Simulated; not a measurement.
KCl

Input file:

```
crystal:
  lattice:
    - [3.8375709993, 0.0, 0.0]
    - [0.0, 3.8375709993, 0.0]
    - [0.0, 0.0, 3.8375709993]
  atoms:
    - { symbol: K, position: [0.0, 0.0, 0.0] }
    - { symbol: Cl, position: [0.5, 0.5, 0.5] }
basis:
  ecutwfc: 420
kpoints:
  mp_grid: { grid: [6, 6, 6] }
  band_path:
    path:
      - [[0.0, 0.0, 0.0], [0.0, 0.5, 0.0], [0.5, 0.5, 0.0], [0.0, 0.0, 0.0], [0.5, 0.5, 0.5], [0.0, 0.5, 0.0]]
      - [[0.5, 0.5, 0.5], [0.5, 0.5, 0.0]]
    npoints: 4
hamiltonian:
  xc: hse06
scf:
  occupations: { method: gaussian, width: 0.02 }
output:
  forces: true
  stress: true
  eigenvalues: true
  populations: true
  dos: { projected: true, de: 0.02 }
  bader: false
  write_density: true
  write_potential: true
  elf: true
  volumetric_format: npy
```

Command:

```sh
dft run input.yaml --threads 2 --pin off --max-ram 5120MiB --backend cpu --events-out ev --progress --plain --runs-dir out
```

Below, planes, directions and counts refer to the conventional cell (a = 3.84 Å, b = 3.84 Å, c = 3.84 Å, α = 90.00°, β = 90.00°, γ = 90.00°).

Space group Pm-3m; a cell that goes back to a database of computed crystals (as listed there, or changed since), not necessarily the ambient phase.

Computed with DFT HSE06, scalar-relativistic, plane waves, PAW.

The density is the valence pseudo-density of a PAW calculation; it isn't the true density close to the nuclei.

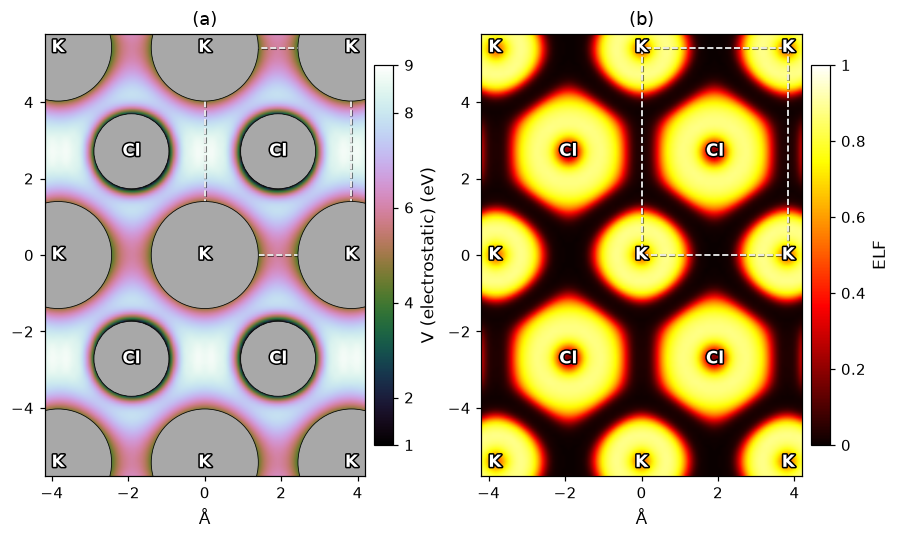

Figure 1. (a) electrostatic potential (local pseudopotential plus Hartree) felt by an electron; (b) ELF on the (110) plane of the conventional cell. Grey discs cover the atomic cores in the potential map.

Read the bonding off the picture.

Answer.
- The section cuts through K and Cl sites.
- K–Cl (3.32 Å): the ELF is about 0.05 at the midpoint; an ionic contact with no shared pair.
- The features right at K lie inside the PAW spheres, where the map follows smoothed inner orbitals and isn't to be read closely.
- Outside the cores the potential energy rises away from the atoms and is highest about 1.8 Å from the nearest atoms; its zero is arbitrary.

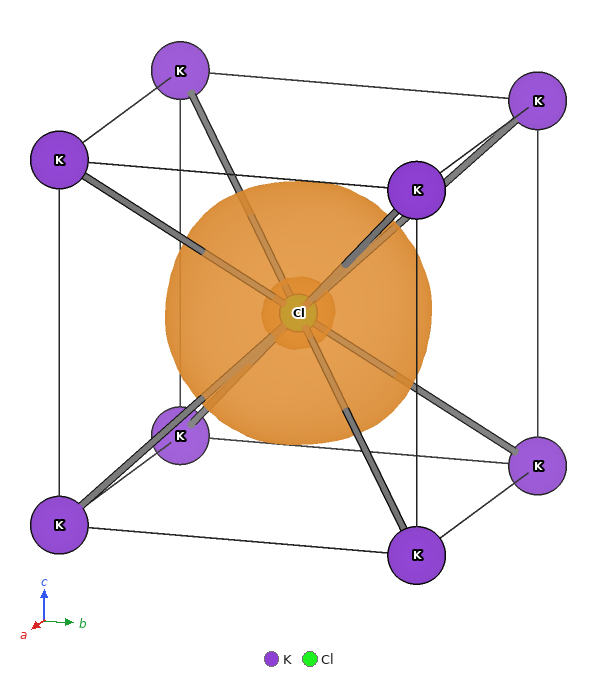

Figure 2. Isosurface of the ELF at 0.65 (orange), seen slightly off an axis. Only the valence region is drawn (cores and ρ < 0.01 e/Å³ removed). Sticks mark near contacts.

Identify the bonds, lone pairs and shells in this picture.

Answer. The ELF exceeds this value in one region wrapped around Cl (its valence shell), counted in one cell of 2 atoms. Any copies at cell faces, edges or corners count once.

Does the calculation give a band gap?

Answer. It is gapped, with a Kohn–Sham gap of 6.1 eV on the k-point mesh, an upper bound to the gap of this method.

Run time: the HSE06 single point behind this (2 atoms in its input) needed 2.3 min on 2 threads of Arm Neoverse V1. The host was shared with other jobs. The program was a development build.
